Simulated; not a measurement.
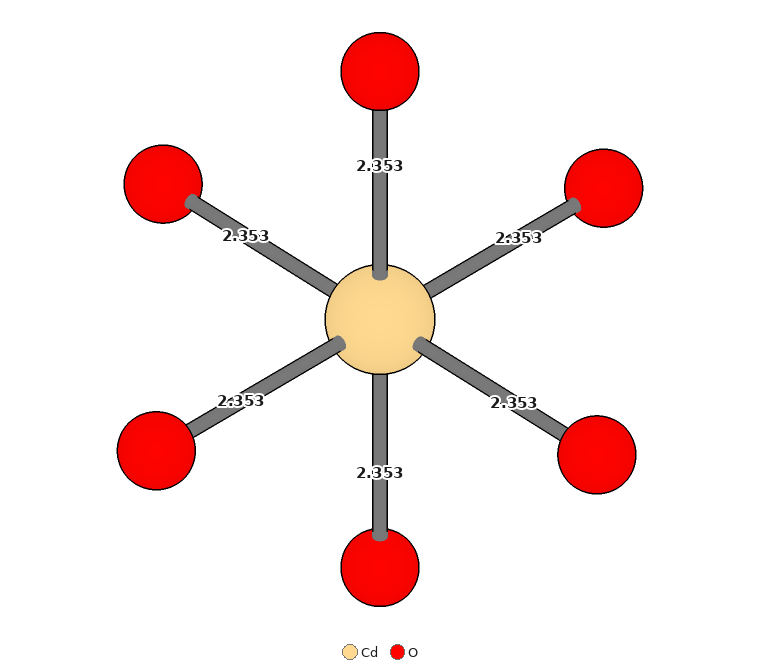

The surroundings of site Cd1 (at 0.000, 0.000, 0.000) in CdO (Fm-3m), with bond lengths in Å.

Origin of the cell: a calculation's input that goes back to an entry of the Crystallography Open Database (an earlier step may have relaxed or displaced it).

```xyz
8
Lattice="4.7060 0.0000 0.0000 0.0000 4.7060 0.0000 0.0000 0.0000 4.7060" Properties=species:S:1:pos:R:3 pbc="T T T"
Cd    0.0000    0.0000    0.0000
O     2.3530    0.0000    0.0000
Cd    0.0000    2.3530    2.3530
O     2.3530    2.3530    2.3530
Cd    2.3530    0.0000    2.3530
O     0.0000    0.0000    2.3530
Cd    2.3530    2.3530    0.0000
O     0.0000    2.3530    0.0000
```

Bond valence s = exp((R0 − d)/b), R0 fitted to published crystal structures with b = 0.37 Å; R0 in Å: Cd2+–O 1.893.

**Calculate the bond-valence sum of Cd1 from the bonds drawn.**

6 × 0.288 = 1.73 v.u., against a formal valence of 2: underbonded (bonds long for this ion) by 0.27.

**And over the whole structure?**

| site | x, y, z | formal valence | bond-valence sum | difference |
| --- | --- | --- | --- | --- |
| Cd1 | 0.000, 0.000, 0.000 | +2 | 1.75 | -0.25 |
| O1 | 0.500, 0.000, 0.000 | −2 | 1.75 | -0.25 |

These sums include all anions within 5 Å. The global instability index (root mean square of the differences over all atoms) is 0.25 v.u.: above 0.2, which by the usual rule of thumb marks a strained structure, or a parameter that doesn't suit the bond. The cell was not relaxed for this table, and a volume that is off by a few per cent shifts all sums together.

Cost: the r2SCAN single point behind this (2 atoms in its input) took 2.1 s (wall time) on 4 threads (processor not recorded). Command: `dft run input.yaml --threads 4 --pin off --max-ram 3686MiB --backend cpu --events-out ev --progress --plain --runs-dir out`. The program was a development build.
